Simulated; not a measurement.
Convergence test: the plane-wave cutoff (density cutoff scaled with it) is varied and all else is held.
GaNi (Pm-3m, 2 atoms in the cell); the program, DFT, PBE, PAW with the program's default frozen-core files, scalar-relativistic; 14×14×14 k-mesh, Fermi–Dirac smearing of 0.08 eV, collinear spins.
ΔE is the free energy less its value at the largest setting, 600 eV.
Dashed lines or grey bands mark the tolerance: 1 meV/atom and 0.1 GPa.
On logarithmic panels, open markers lie below the reference value and filled ones above.
The pressure holds the program's Pulay correction for the finite basis; without it, low cutoffs would be much further off.
Values: 200 eV, 250 eV, 300 eV, 350 eV and 600 eV.

Q: How do the results converge (to 1 meV/atom and 0.1 GPa)?

A: The free energy at the last setting but one, 350 eV, is still more than 1 meV/atom from the largest setting's value, so the scan doesn't show it converged. It is off by 12000 meV/atom at 200 eV, 220 meV/atom at 300 eV and 13 meV/atom at 350 eV (always above it). The pressure at the last setting but one, 350 eV, is still more than 0.1 GPa from the largest setting's value, so the scan doesn't show it converged. It is off by 4.3 GPa at 200 eV, 2 GPa at 300 eV and 0.27 GPa at 350 eV. The smaller bases give higher energies, which fall towards the limit as the basis grows.

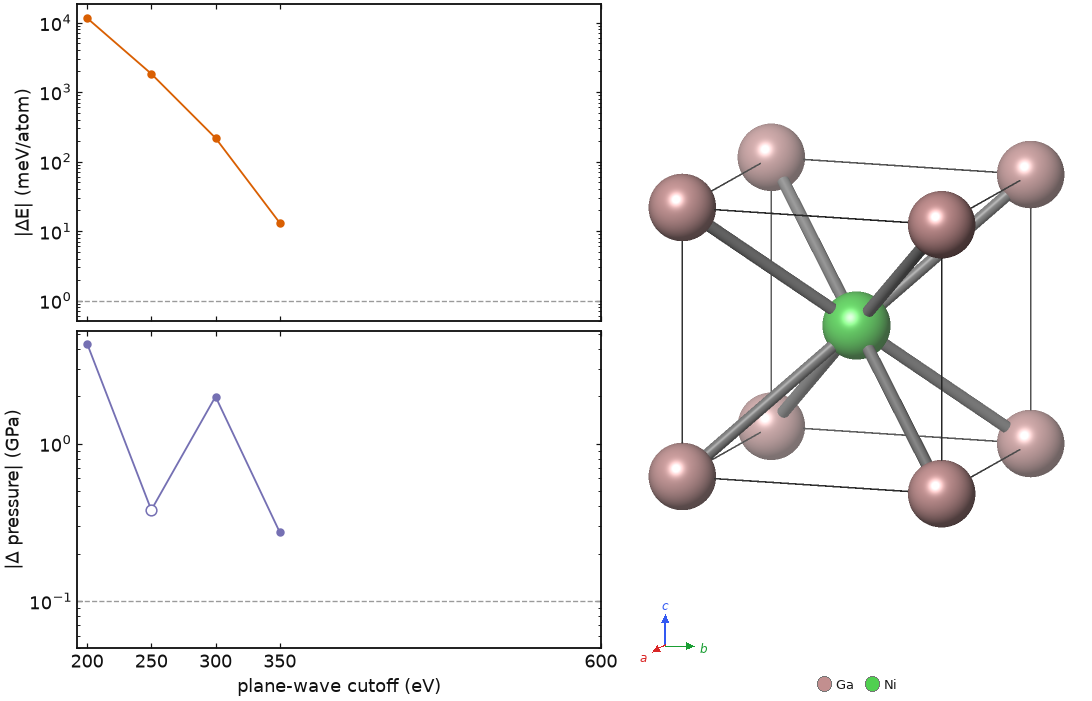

Beside the plot: the structure in its conventional cell.

Timing: 5 timed runs behind this (inputs of 2 atoms) took 3.2 to 6.2 s of wall time each (median 3.8 s), on one thread (processor not recorded). The program was a development build.
